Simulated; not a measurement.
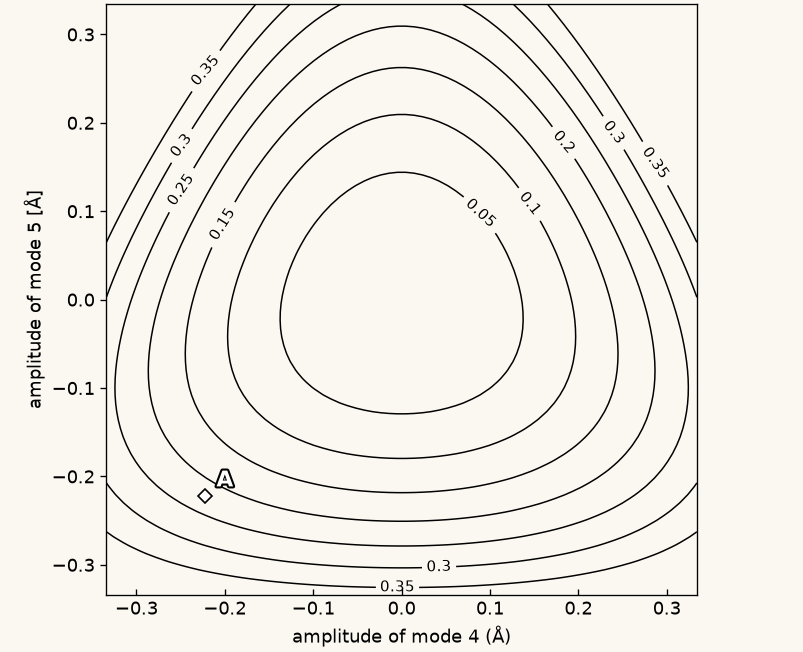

MgO (P6_3mc, No. 186; 8 atoms in the cell). 
- The energy is mapped over two normal modes frozen in (zone-centre modes of the 8-atom cell of this scan).
- First axis: amplitude of mode 4 (111 cm⁻¹), largest displacement. Second axis: amplitude of mode 5 (111 cm⁻¹), largest displacement.
- Nothing is relaxed (the cell and all other modes fixed).
- The scan uses a 7 × 7 grid; 28 points were computed and 21 follow by symmetry.
- Points are written as (first, second).
- All energies are given in eV per cell relative to the lowest grid point.
- Theory: DFT PBEsol, scalar-relativistic, plane waves, PAW. Settings: cutoff 520 eV, k-mesh 9×9×4 in the order of the run's cell vectors, gaussian smearing 0.05 eV, no spin polarisation.

In the figure: contour lines labelled in eV (none above 0.35), the point A. Between grid points the surface is interpolated.

Is A at rest? If not, where is it pushed?

Answer. A, at (−0.223 Å, −0.223 Å), is not a stationary point. The computed force is 0.62 eV for each Å towards larger values of the first coordinate and 1.2 eV for each Å towards larger values of the second coordinate.

PAW datasets: the set soft_1.

Time and hardware: the run behind this (8 atoms in its input) took 20 min on 2 threads of Arm Neoverse N1. The command was `dft run input.yaml --threads 2 --pin off --max-ram 4096MiB --backend cpu --events-out ev --progress --plain --runs-dir out`. The host was shared, and the program was a development build.
